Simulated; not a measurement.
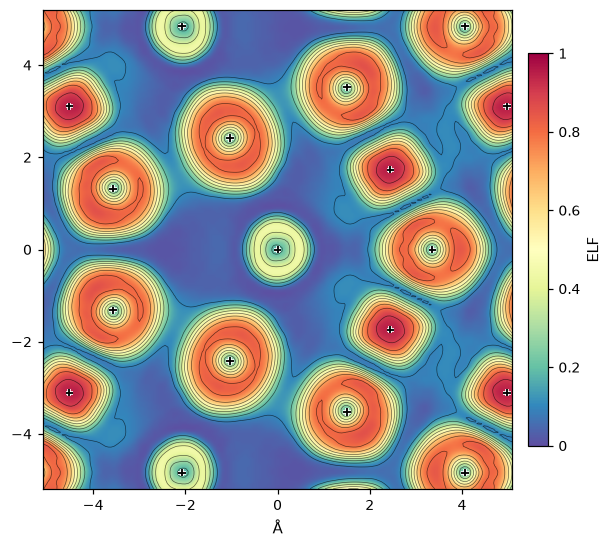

The ELF on a plane through atoms (crosses mark nuclei in the plane).

The calculation used DFT, r2SCAN, PAW, plane waves, scalar-relativistic.

Candidates:
A. MgCr₂O₄, a = 2.85 Å, b = 9.49 Å, c = 9.68 Å, α = 90.00°, β = 90.00°, γ = 90.00°. Space group Cmcm; not relaxed (largest force 0.7 eV/Å); computed pressure about −10 GPa in this cell; computed without spin polarisation.
B. CuO, a = 4.68 Å, b = 3.42 Å, c = 5.12 Å, α = 90.00°, β = 99.71°, γ = 90.00°. Space group C2/c; computed without spin polarisation.

Q: Which candidate gave the map?

A: Candidate A: MgCr₂O₄ on the (100) plane of the conventional cell, which holds Mg, Cr and O. Cr–O (1.96 Å): the ELF peaks at about 0.85 in the valence shell of O, 0.6 Å from its nucleus, and is about 0.20 at the midpoint; no localised pair shows between them. Cr–O (2.02 Å): the ELF peaks at about 0.85 in the valence shell of O, 0.7 Å from its nucleus, and is about 0.20 at the midpoint; no localised pair shows between them.

Run times: of two timed runs behind this (inputs of 4 to 14 atoms), the shorter needed 11 s of wall time and the longer 19 s, on 2 threads of Arm Neoverse V1. The hosts were shared, so the times are rough. The program was a development build.
